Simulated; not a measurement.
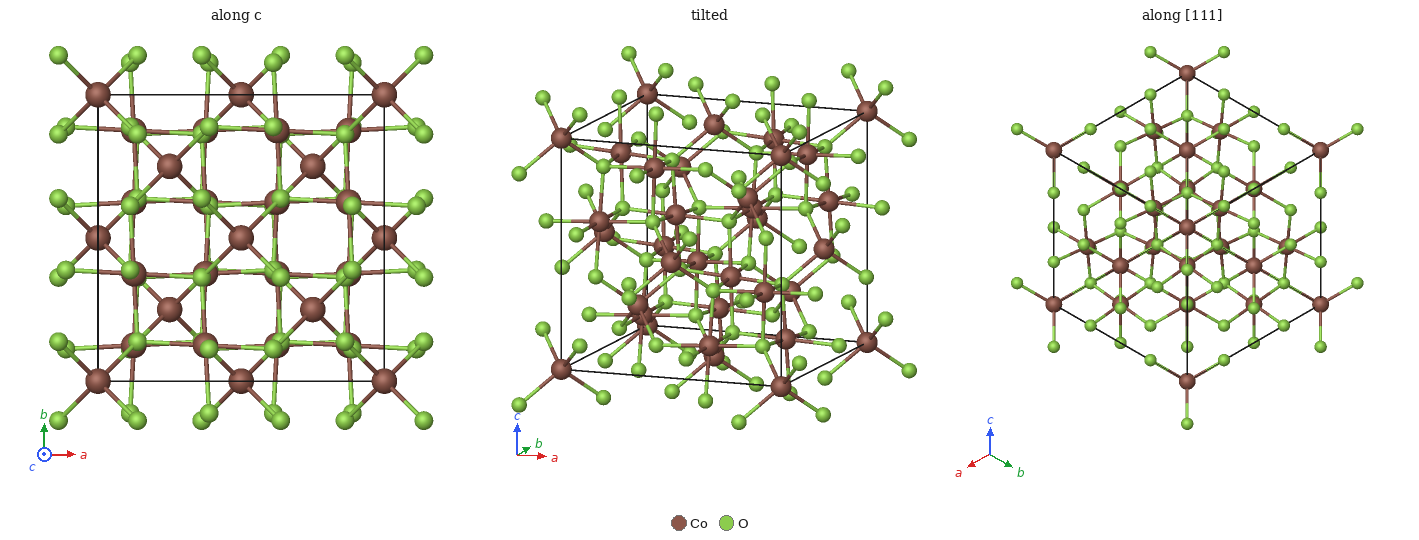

A ball-and-stick rendering, viewed along the c axis, slightly off an axis and along [111]. The box is the conventional unit cell; atoms on or close to its faces, edges and corners are drawn wherever they repeat. Some atoms of the next cells are drawn as well.

Connected in the drawing: Co–O up to 2.43 Å (cut-off distances).

The composition is Co$_{3}$O$_{4}$.

Question: Which atoms are bonded to O?

Answer: Four Co in a distorted tetrahedral arrangement.

Question: Describe the bonded network.

Answer: The bonds build a three-dimensional framework.

Starting structure: a structure listed in the Materials Project. Relaxation method: DFT PBE, scalar-relativistic, plane waves, PAW.

The PBE cell relaxation behind this (14 atoms in its input) took 34 s (wall time) on 4 threads of Intel Xeon Platinum 8488C (Sapphire Rapids), with a peak memory of 1.1 GiB. The host was shared, so the time is rough. The program was a development build.
